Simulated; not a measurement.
```
S Mg
1.0
     4.08772    0.00000    0.00000
    -2.04386    3.54007    0.00000
     0.00000    0.00000    6.51694
S Mg
2 2
Direct
  0.66667 0.33333 0.87924
  0.33333 0.66667 0.37924
  0.33333 0.66667 0.99575
  0.66667 0.33333 0.49575
```

Space group P6₃mc; a cell that goes back to a database of computed crystals (as listed there, or changed since), not necessarily the ambient phase; computed pressure about −4 GPa in this cell.

Computed with Kohn-Sham DFT of a periodic cell, LDA, built-in PAW.

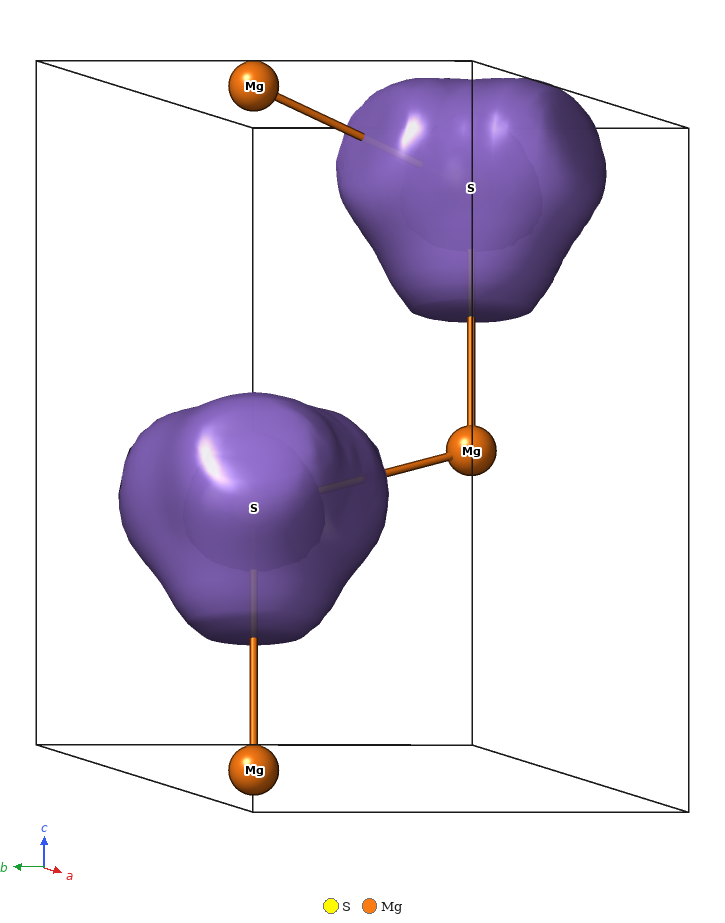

MgS. Isosurface of the ELF at 0.8 (purple), seen at an oblique angle. Only the valence region is drawn (cores and ρ < 0.01 e/Å³ removed). Sticks mark near contacts.

Question: What do the ELF domains correspond to?

Answer: The surface consists of two regions wrapped around S (the valence shell of each), counted in one cell of 4 atoms. Regions shared between cells count once. Along the contacts the grid gives the following. Mg–S (2.48 Å): the ELF peaks at about 0.90 in the valence shell of S, 0.9 Å from its nucleus, and falls to about 0.05 next to Mg: a closed-shell, largely ionic contact.

Question: Does the calculation make it a metal, or give it a gap?

Answer: It is gapped, with a Kohn–Sham gap of 3.0 eV on the k-point mesh, an upper bound to the gap of this method.

Cost: a run of the LDA single point behind this (4 atoms in its input) took 2.9 s of wall time on 2 threads of AMD EPYC 7R43 (Zen 3), with a peak memory of 0.43 GiB. The command was `dft run input.yaml --threads 2 --pin off --max-ram 5632MiB --backend cpu --events-out ev --progress --plain --runs-dir out`. The host was shared, and the program was a development build.
